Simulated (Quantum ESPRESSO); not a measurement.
## Run report: W, single-point calculation

System: W (1 atom in the cell).
Method: Kohn-Sham DFT of a periodic cell, r2SCAN, SG15 PBE 1.2, no spin polarisation (Quantum ESPRESSO 7.5).

The structure derives from an entry of the Crystallography Open Database. The volume is scaled by 1.04.

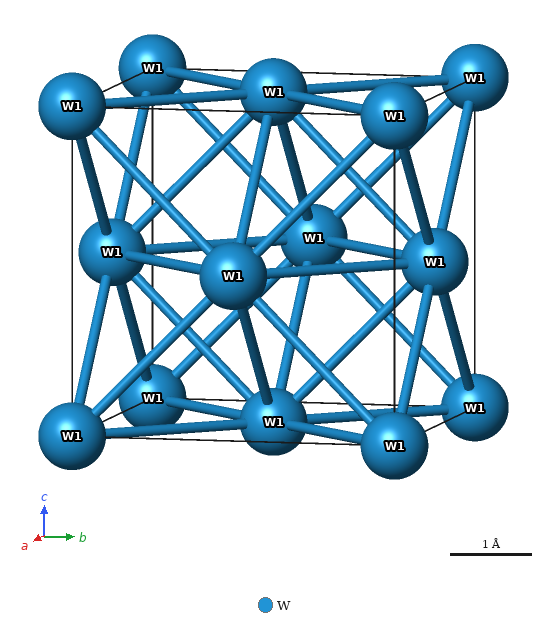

Fig. 1: The structure as given in the input (ball-and-stick view of the cell 4 times as large as that of the calculation, set on its symmetry axes, seen slightly off an axis; atoms are numbered from 1 in the order of the input). An atom can appear more than once, as a periodic image. Near neighbours in the periodic cell (some may lie outside the picture): W has 12 W at 2.91 Å.

### Input file
```
&CONTROL
  calculation = 'scf'
  prefix = 'pwscf'
  outdir = './tmp'
  pseudo_dir = './pseudo'
  tstress = .true.
  disk_io = 'nowf'
/
&SYSTEM
  ibrav = 0
  nat = 1
  ntyp = 1
  ecutwfc = 75
  nbnd = 21
  input_dft = 'r2scan'
  occupations = 'smearing'
  smearing = 'fd'
  degauss = 0.00367493
  nosym = .true.
  nr1 = 32
  nr2 = 32
  nr3 = 32
/
&ELECTRONS
  conv_thr = 1d-08
  electron_maxstep = 120
  mixing_beta = 0.5
/
ATOMIC_SPECIES
W    183.8400 W_ONCV_PBE-1.2.upf
CELL_PARAMETERS angstrom
   0.0000000000    2.0567135898    2.0567135898
   2.0567135898    0.0000000000    2.0567135898
   2.0567135898    2.0567135898    0.0000000000
ATOMIC_POSITIONS crystal
W      0.0000000000    0.0000000000    0.0000000000
K_POINTS automatic
8 8 8 0 0 0
```

Machine: 2 threads of Intel Xeon (Granite Rapids), 192 GiB of memory available, shared host.

Launch command:
```bash
OMP_NUM_THREADS=1 mpirun -n 2 pw.x -nk 2 -in pw.in > pw.out
```

### Output
```
This program is part of the open-source Quantum ESPRESSO suite
     for quantum simulation of materials; please cite
         "P. Giannozzi et al., J. Phys.:Condens. Matter 21 395502 (2009);
         "P. Giannozzi et al., J. Phys.:Condens. Matter 29 465901 (2017);
         "P. Giannozzi et al., J. Chem. Phys. 152 154105 (2020);
          URL
     in publications or presentations arising from this work. More details at

     IMPORTANT: XC functional enforced from input :
     Exchange-correlation= R2SCAN
                           (   0   0   0   0   0 497 498)
     Any further DFT definition will be discarded
     Please, verify this is what you really want

     K-points division:     npool     =       2
     Subspace diagonalization in iterative solution of the eigenvalue problem:
     a serial algorithm will be used

     G-vector sticks info
     --------------------
     sticks:   dense  smooth     PW     G-vecs:    dense   smooth      PW
     Sum         637     637    199                10369    10369    1917

     Using Slab Decomposition

     bravais-lattice index     =            0
     lattice parameter (alat)  =       5.4965  a.u.
     unit-cell volume          =     117.4216 (a.u.)^3
     number of atoms/cell      =            1
     number of atomic types    =            1
     number of electrons       =        28.00
     number of Kohn-Sham states=           21
     kinetic-energy cutoff     =      75.0000  Ry
     charge density cutoff     =     300.0000  Ry
     scf convergence threshold =      1.0E-08
     mixing beta               =       0.5000
     number of iterations used =            8  plain     mixing
     Exchange-correlation= R2SCAN
                           (   0   0   0   0   0 497 498)

     celldm(1)=   5.496518  celldm(2)=   0.000000  celldm(3)=   0.000000
     celldm(4)=   0.000000  celldm(5)=   0.000000  celldm(6)=   0.000000

     crystal axes: (cart. coord. in units of alat)
               a(1) = (   0.000000   0.707107   0.707107 )
               a(2) = (   0.707107   0.000000   0.707107 )
               a(3) = (   0.707107   0.707107   0.000000 )

     reciprocal axes: (cart. coord. in units 2 pi/alat)
               b(1) = ( -0.707107  0.707107  0.707107 )
               b(2) = (  0.707107 -0.707107  0.707107 )
               b(3) = (  0.707107  0.707107 -0.707107 )

     PseudoPot. # 1 for W  read from file:
     W_ONCV_PBE-1.2.upf
     Pseudo is Norm-conserving, Zval = 28.0
     Generated using ONCVPSP code by D. R. Hamann
     Using radial grid of  602 points,  8 beta functions with:
                l(1) =   0
                l(2) =   0
                l(3) =   1
                l(4) =   1
                l(5) =   2
                l(6) =   2
                l(7) =   3
                l(8) =   3

     atomic species   valence    mass     pseudopotential
     W                28.00   183.84000     W ( 1.00)

     No symmetry found

   Cartesian axes

     site n.     atom                  positions (alat units)
         1        W      tau(   1) = (   0.0000000   0.0000000   0.0000000  )

     number of k points=   260  Fermi-Dirac smearing, width (Ry)=  0.0037

     Number of k-points >= 100: set verbosity='high' to print them.

     Dense  grid:    10369 G-vectors     FFT dimensions: (  32,  32,  32)

     WARNING: libxc functional with ID  497 depends
      on external parameters: check the user_guide of
      QE if you need to modify them or to check their
      default values.

     WARNING: libxc functional with ID  498 depends
      on external parameters: check the user_guide of
      QE if you need to modify them or to check their
      default values.

     Initial potential from superposition of free atoms

     starting charge      27.9330, renormalised to      28.0000
     Starting wfcs are random

     Self-consistent Calculation

     iteration #  1     ecut=    75.00 Ry     beta= 0.50
     Davidson diagonalization with overlap
     ethr =  1.00E-02,  avg # of iterations =  8.2

     total energy              =    -542.52354520 Ry
     estimated scf accuracy    <      48.55476641 Ry

     iteration #  2     ecut=    75.00 Ry     beta= 0.50
     Davidson diagonalization with overlap
     ethr =  1.00E-02,  avg # of iterations =  1.0

     total energy              =    -542.74208148 Ry
     estimated scf accuracy    <      14.57337830 Ry

     iteration #  3     ecut=    75.00 Ry     beta= 0.50
     Davidson diagonalization with overlap
     ethr =  1.00E-02,  avg # of iterations =  1.0

     total energy              =    -542.75213604 Ry
     estimated scf accuracy    <       0.07953982 Ry

     iteration #  4     ecut=    75.00 Ry     beta= 0.50
     Davidson diagonalization with overlap
     ethr =  2.84E-04,  avg # of iterations =  1.2

     total energy              =    -542.75282606 Ry
     estimated scf accuracy    <       0.00129752 Ry

     iteration #  5     ecut=    75.00 Ry     beta= 0.50
     Davidson diagonalization with overlap
     ethr =  4.63E-06,  avg # of iterations =  2.9

     total energy              =    -542.75284678 Ry
     estimated scf accuracy    <       0.00020398 Ry

     iteration #  6     ecut=    75.00 Ry     beta= 0.50
     Davidson diagonalization with overlap
     ethr =  7.29E-07,  avg # of iterations =  1.1

     total energy              =    -542.75285368 Ry
     estimated scf accuracy    <       0.00003415 Ry

     iteration #  7     ecut=    75.00 Ry     beta= 0.50
     Davidson diagonalization with overlap
     ethr =  1.22E-07,  avg # of iterations =  1.0

     total energy              =    -542.75285390 Ry
     estimated scf accuracy    <       0.00000033 Ry

     iteration #  8     ecut=    75.00 Ry     beta= 0.50
     Davidson diagonalization with overlap
     ethr =  1.18E-09,  avg # of iterations =  2.0

     total energy              =    -542.75285393 Ry
     estimated scf accuracy    <       0.00000008 Ry

     iteration #  9     ecut=    75.00 Ry     beta= 0.50
     Davidson diagonalization with overlap
     ethr =  2.72E-10,  avg # of iterations =  1.0

     End of self-consistent calculation

     Number of k-points >= 100: set verbosity='high' to print the bands.

     the Fermi energy is    30.9495 ev

!    total energy              =    -542.75285393 Ry
     estimated scf accuracy    <          3.2E-09 Ry
     smearing contrib. (-TS)   =      -0.00090192 Ry
     internal energy E=F+TS    =    -542.75195201 Ry

     The total energy is F=E-TS. E is the sum of the following terms:
     one-electron contribution =    -141.63441484 Ry
     hartree contribution      =     102.69953818 Ry
     xc contribution           =     -41.39382963 Ry
     ewald contribution        =    -462.42324572 Ry

     convergence has been achieved in   9 iterations

     Computing stress (Cartesian axis) and pressure

          total   stress  (Ry/bohr**3)                   (kbar)     P=     -273.96
  -0.00186232   0.00000000   0.00000000         -273.96        0.00        0.00
   0.00000000  -0.00186230  -0.00000000            0.00     -273.95       -0.00
   0.00000000  -0.00000000  -0.00186231            0.00       -0.00     -273.96

=------------------------------------------------------------------------------=
   JOB DONE.
=------------------------------------------------------------------------------=
```

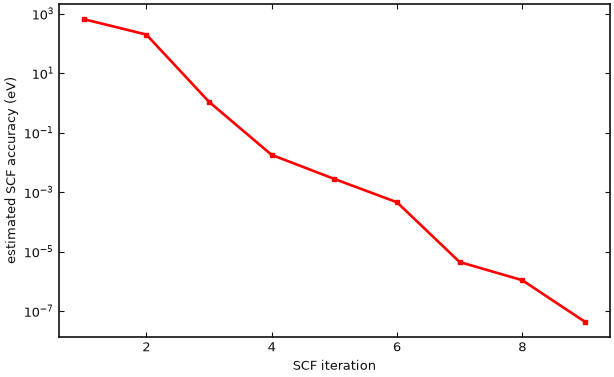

Fig. 2: Convergence of the self-consistent field: estimated SCF accuracy against the iteration. The field takes 9 iterations in all.

### Key numbers

| quantity | value |
| --- | --- |
| outcome | converged |
| space group (tolerance 0.01 Å) | Fm-3m (225) |
| electrons treated | 28 |
| free energy | −7384.5288 eV |
| Fermi energy | 30.949 eV |
| gap on the k-point mesh | none (metallic) |
| pressure | −27.40 GPa |
| wall time | 76 s (CPU time 2.5 min) |
| peak memory | 0.22 GiB |

Further notes kept with the run: potentials made for another functional. Points of doubt noted for this run: coarse mesh; potentials made for another functional. Spin–orbit coupling is left out, which matters for W. The cell is under a tension of 27 GPa at this level, so it is not at its volume of zero pressure.
